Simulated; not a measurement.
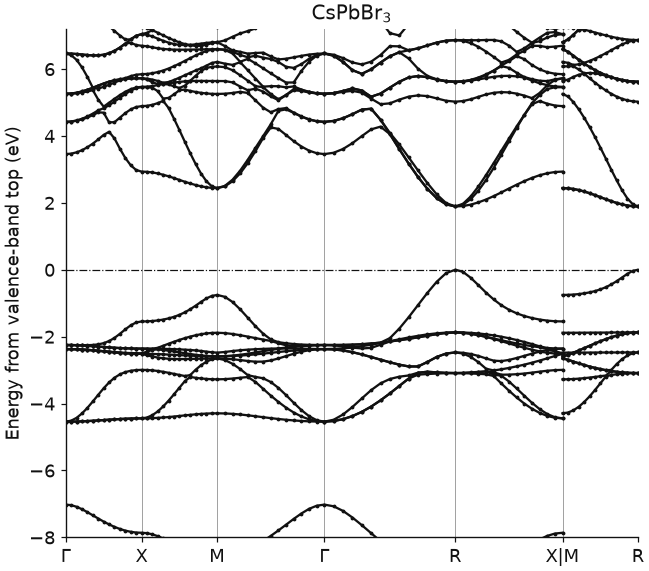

Band structure. Energies are counted from the top of the valence band.

**What lattice type does the k path imply?**

A simple cubic lattice: the path Γ–X–M–Γ–R–X|M–R runs through the special points of its Brillouin zone.

This input was run:

```yaml
crystal:
  lattice:
    - [5.87, 0.0, 0.0]
    - [0.0, 5.87, 0.0]
    - [0.0, 0.0, 5.87]
  atoms:
    - { symbol: Pb, position: [0.5, 0.5, 0.5] }
    - { symbol: Cs, position: [0.0, 0.0, 0.0] }
    - { symbol: Br, position: [0.5, 0.5, 0.0] }
    - { symbol: Br, position: [0.5, 0.0, 0.5] }
    - { symbol: Br, position: [0.0, 0.5, 0.5] }
hamiltonian:
  xc: r2scan
  pseudopotentials: { kind: paw }
kpoints:
  mp_grid: { grid: [5, 5, 5] }
  band_path:
    path:
      - [[0.0, 0.0, 0.0], [0.0, 0.5, 0.0], [0.5, 0.5, 0.0], [0.0, 0.0, 0.0], [0.5, 0.5, 0.5], [0.0, 0.5, 0.0]]
      - [[0.5, 0.5, 0.0], [0.5, 0.5, 0.5]]
    npoints: 14
scf:
  occupations: { method: fermi_dirac, width: 0.05 }
  n_extra_bands: 12
output:
  forces: true
  stress: true
  eigenvalues: true
  fatbands: true
```

System: cubic perovskite-type CsPbBr₃, space group Pm-3m (No. 221), 5 atoms in the cell.

Computed with an electronic-structure code: r2SCAN, built-in PAW, no spin polarisation, no spin-orbit coupling, 5×5×5 k mesh, 500 eV cutoff.

**Metal, semiconductor or insulator, and what is the gap?**

The bands leave a gap. The gap along this path is 1.89 eV and direct: both edges lie at R.

**How many bands meet at the valence-band top?**

The top valence level at R is a single band, not degenerate (spin aside).

**What are the direct gaps at M, Γ and R?**

The direct gaps are 3.20 eV at M, 5.71 eV at Γ and 1.89 eV at R.

**How much do the top valence band and the lowest conduction band disperse along the path?**

The top valence band spans 2.3 eV and the lowest conduction band 2.4 eV.

Spin-orbit coupling is left out, which matters for Pb and Br. The PAW data sets were made with another functional. CsPbBr3 is cubic only at high temperature; at room temperature it is distorted.

Time and hardware: a run of the r2SCAN band structure behind this (5 atoms in its input) needed 49 s of wall time on 2 threads of Intel Xeon at 2.5 GHz (Skylake/Cascade Lake), with a peak memory of 0.93 GiB. Command: `dft run input.yaml --threads 2 --pin off --max-ram 5632MiB --backend cpu --events-out ev --progress --plain --runs-dir out`. The host was shared with other jobs. The program was a development build.
